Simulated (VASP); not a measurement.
# Energy of HgO along an even scaling of the cell

System: HgO (Fm-3m, 2 atoms in the cell).
Method: Kohn-Sham DFT of a periodic cell, PBE, VASP PAW PBE potentials, recommended, no spin polarisation (VASP 6.6.1).

The 7 runs differ only in the geometry, by an even scaling of the cell at fixed fractional positions. The structure derives from a Materials Project entry.

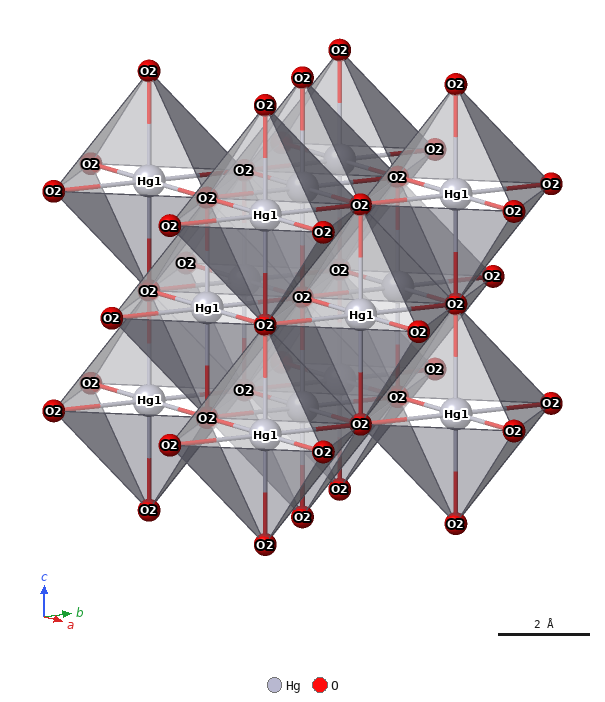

Figure 1. The structure of run 4 (polyhedral view of the cell 4 times as large as that of the calculation, set on its symmetry axes, seen at an oblique angle; polyhedra are completed across the faces of the cell; atoms are numbered from 1 in the order of the input).

### INCAR of run 4
```
ALGO = Normal
EDIFF = 1E-7
ENCUT = 520
GGA = PE
ISIF = 2
ISMEAR = -1
LASPH = True
LCHARG = False
LREAL = False
LWAVE = False
NBANDS = 16
NELM = 100
PREC = Accurate
SIGMA = 0.05
```

### KPOINTS of run 4
```
k-points
0
Gamma
  9 9 9
```

### POSCAR of run 4
```
HgO
1.0
    0.0000000000      2.4668830000      2.4668830000
    2.4668830000      0.0000000000      2.4668830000
    2.4668830000      2.4668830000      0.0000000000
Hg O
1 1
Direct
    0.0000000000      0.0000000000      0.0000000000
    0.5000000000      0.5000000000      0.5000000000
```

Command:
```bash
cat potpaw_PBE.64/Hg/POTCAR potpaw_PBE.64/O/POTCAR > POTCAR
mpirun -np 1 vasp_std > vasp.out
```

Lattice vectors (Å) and fractional positions of run 4:
```
   0.000000    2.466883    2.466883
   2.466883    0.000000    2.466883
   2.466883    2.466883    0.000000
Hg  0.000000  0.000000  0.000000
O   0.500000  0.500000  0.500000
```

Run 5 has the same physical settings and fractional positions; its lattice vectors (Å) are:
```
   0.000000    2.483220    2.483220
   2.483220    0.000000    2.483220
   2.483220    2.483220    0.000000
```

### Results, with one run withheld

```csv
run,volume per atom (Å³),"free energy per atom, from the lowest run given (meV)",pressure (GPa)
1,14.112,23.16,8.25
2,14.412,10.22,5.19
3,14.712,2.71,2.47
4,15.012,0.00,0.06
5,15.312,?,?
6,15.613,6.83,−3.94
7,15.913,15.44,−5.58
```

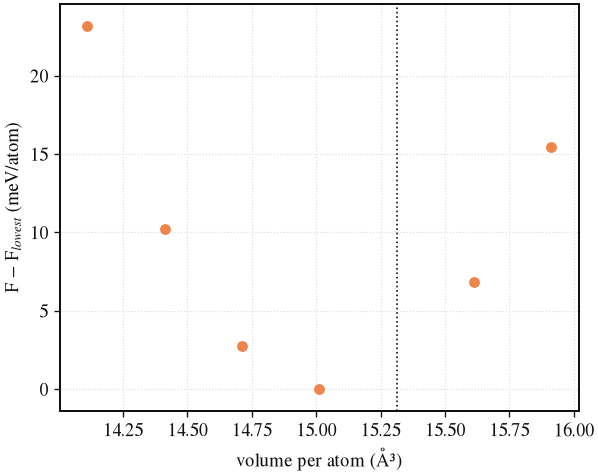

Figure 2. Free energy per atom of the runs given; the dotted line marks run 5.

Fit the runs given and predict run 5.

A cubic polynomial in V^(−2/3) (the Birch–Murnaghan form), fitted to the 6 runs given, misses them by under 0.01 meV per atom. With x = V^(−2/3) − 0.16485 Å⁻², it reads F = 0.23923 + 692.68 x + 4.4275e+05 x² + 1.5686e+06 x³ (meV per atom). At run 5 it gives 1.53 meV per atom, and the run itself gives 1.53. The slope of the fit gives a pressure −dF/dV of −1.86 GPa there, and the run prints −2.06 GPa. The two needn't agree exactly: the fit is approximate, and the printed stress carries an error of its own. The fit has its minimum at 15.048 Å³ per atom, where V d²F/dV² gives 112 GPa: the bulk modulus at this level, since symmetry fixes the shape and the positions.

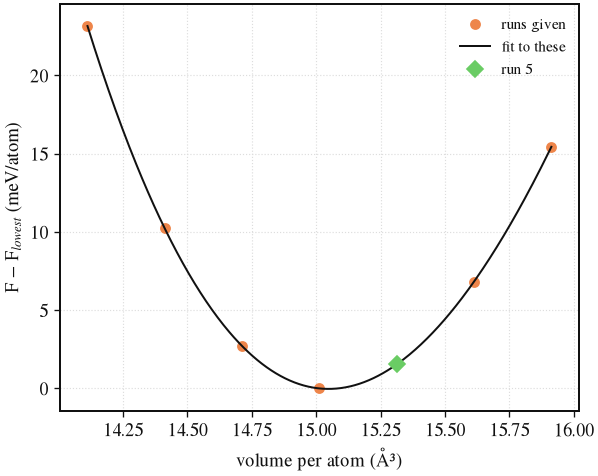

Figure 3. The fit and the withheld run.

### OSZICAR and lines of OUTCAR (run 5)
```
N       E                     dE             d eps       ncg     rms          rms(c)
DAV:   1     0.119956256803E+03    0.11996E+03   -0.99879E+03  1152   0.110E+03
DAV:   2    -0.355499120911E+01   -0.12351E+03   -0.11146E+03  1248   0.279E+02
DAV:   3    -0.702842299919E+01   -0.34734E+01   -0.34542E+01  1392   0.507E+01
DAV:   4    -0.703630683928E+01   -0.78838E-02   -0.78837E-02  1344   0.244E+00
DAV:   5    -0.703632781448E+01   -0.20975E-04   -0.20975E-04  1480   0.109E-01    0.986E+00
DAV:   6    -0.554524582704E+01    0.14911E+01   -0.46829E+00  1472   0.361E+01    0.909E+00
DAV:   7    -0.540107563247E+01    0.14417E+00   -0.98932E-01  1192   0.943E+00    0.454E+00
DAV:   8    -0.538638582200E+01    0.14690E-01   -0.17385E-01  1168   0.352E+00    0.730E-01
DAV:   9    -0.538061882014E+01    0.57670E-02   -0.10938E-02  1456   0.103E+00    0.181E-01
DAV:  10    -0.538053534054E+01    0.83480E-04   -0.18313E-03  1176   0.381E-01    0.669E-02
DAV:  11    -0.538057475839E+01   -0.39418E-04   -0.17602E-04  1376   0.126E-01    0.663E-02
DAV:  12    -0.538056525437E+01    0.95040E-05   -0.26441E-05  1232   0.614E-02    0.765E-03
DAV:  13    -0.538056499696E+01    0.25741E-06   -0.27603E-06  1328   0.147E-02    0.242E-03
DAV:  14    -0.538056490518E+01    0.91787E-07   -0.11155E-07  1104   0.346E-03
   1 F= -.53805649E+01 E0= -.53778099E+01  d E =-.551008E-02
[... from OUTCAR:]
  free energy    TOTEN  =        -5.38056491 eV
  energy without entropy =       -5.37505482  energy(sigma->0) =       -5.37780986
 E-fermi :   1.7540     XC(G=0): -11.1158     alpha+bet : -7.5492
  free  energy   TOTEN  =        -5.3805649052 eV
  energy  without entropy=       -5.3750548211  energy(sigma->0) =       -5.37780986
```

Notes: Spin–orbit coupling is left out, which matters for Hg.

Wall time of the runs with 2 atoms in the input: PBE single point, 9 s; PBE equation of state (6 runs), 8.8 to 13 s each. They ran on one MPI rank of Intel Xeon 6975P-C (Granite Rapids). This isn't a like-for-like benchmark. The hosts were shared, so the times are rough.
